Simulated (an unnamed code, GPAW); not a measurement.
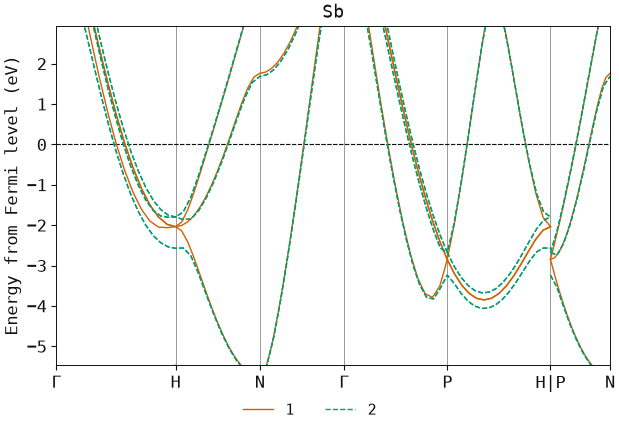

Band structures of bcc Sb, space group Im-3m (No. 229), 1 atom in the primitive cell (cubic a = 3.743 Å), by two methods on the same cell. Each is counted from its own Fermi level.

**Which curve is which? The methods: PBEsol (unnamed code), PBEsol+SOC (GPAW).**

1 is PBEsol (unnamed code); 2 is PBEsol+SOC (GPAW). PBEsol (unnamed code) gives a metal and PBEsol+SOC (GPAW) gives a metal. Spin-orbit coupling splits levels that are degenerate without it.

Settings. PBEsol (unnamed code): unnamed-code PAW, no spin polarisation, no spin-orbit coupling, 10×10×10 k mesh, 420 eV cutoff, Fermi-Dirac smearing of 0.05 eV (unnamed code). PBEsol+SOC (GPAW): PAW data sets generated in the run's folder for this functional, spin-orbit coupling, no magnetisation, 10×10×10 k mesh, 600 eV cutoff, Fermi-Dirac smearing of 0.05 eV (GPAW 26.7.0).

The two runs differ in program as well. This isn't the form of Sb at room conditions, which is rhombohedral. PBEsol (unnamed code): the PAW data sets were made with another functional. PBEsol+SOC (GPAW): spin-orbit coupling was added after a scalar SCF, so levels and gaps hold it while energy, forces, pressure and moments don't. PBEsol+SOC (GPAW): this program's spin-orbit splittings come out too wide for heavy elements.

Wall-clock: PBEsol band structure in the unnamed code, 5.1 s on one thread of Intel Xeon at 2.3 GHz. Time covers all that its run computed. The hosts were shared, and the unnamed code was a development build.
